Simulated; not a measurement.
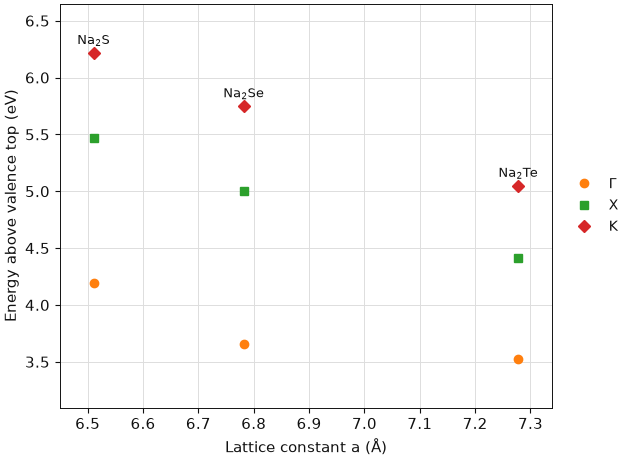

Lowest conduction level at each named k point, counted from the valence-band top at Γ, for three antifluorite-type crystals against the lattice constant, each in a cell relaxed with r2SCAN. All by the program with PBE0, without spin-orbit coupling, no moments; potentials: built-in PAW set.

How does the value at Γ change from S to Te?

Answer. Na₂S 4.20, Na₂Se 3.66 and Na₂Te 3.53 eV: it falls at each step to the heavier element.

With the valence top at Γ, which of these have their lowest conduction level there too?

Answer. Na₂S, Na₂Se and Na₂Te (direct among these points).

```csv
compound,a (Å),k mesh,Γ (eV),X (eV),K (eV)
Na₂S,6.511,6×6×6,4.20,5.47,6.22
Na₂Se,6.782,4×4×4,3.66,5.01,5.75
Na₂Te,7.278,4×4×4,3.53,4.41,5.05
```

The PAW data sets were made with another functional. Spin-orbit coupling is left out, which matters for Te and Se. Na₂Se and Na₂Te: the k mesh is thin for exact exchange.

Timing: 3 timed runs behind this (PBE0 single point; inputs of 3 atoms) took 47 to 62 s of wall time each, on 2 threads of Intel Xeon Platinum 8488C (Sapphire Rapids), where recorded. Some hosts were shared, and the program was a development build.
